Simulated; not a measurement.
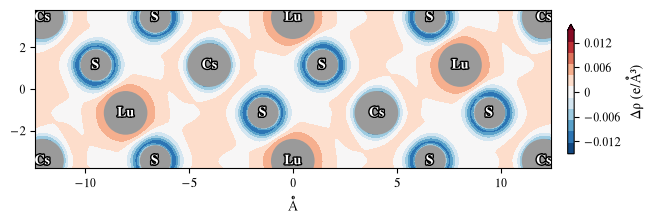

CsLuS2: difference of two self-consistent densities at the same geometry, ρ(LDA) − ρ(PBE), on the (110) plane of the conventional cell. Grey discs cover the cores, where the PAW densities can't be compared. Cores are masked to 1.0 Å (Cs), 1.0 Å (Lu) and 0.7 Å (S).

Space group R-3m. The cell comes from a database of computed structures, not from a measurement.

Both runs: unnamed code, scalar-relativistic, plane waves and PAW, same cutoff, k-points and PAW files (made with PBE).

What differs between the two levels of theory?

Answer. Against PBE, and outside the masked cores, the largest gain lies at the edge of the masked core of Lu, and the largest loss, 0.012 e/Å³, lies 0.9 Å from a sulfur nucleus. Bader charges are Cs +0.77, Lu +1.93 and S −1.34 e with PBE and Cs +0.75, Lu +1.85 and S −1.30 e with LDA. At this volume the pressure is 1 GPa with PBE and −3 GPa with LDA. The gap on the mesh is 2.07 eV with PBE and 1.84 eV with LDA.

Run times: of two timed runs behind this (inputs of 4 atoms), the shorter needed 1.7 min of wall time and the longer 1.9 min, on one thread of Arm Neoverse N1. The hosts were shared with other jobs. The program was a development build.
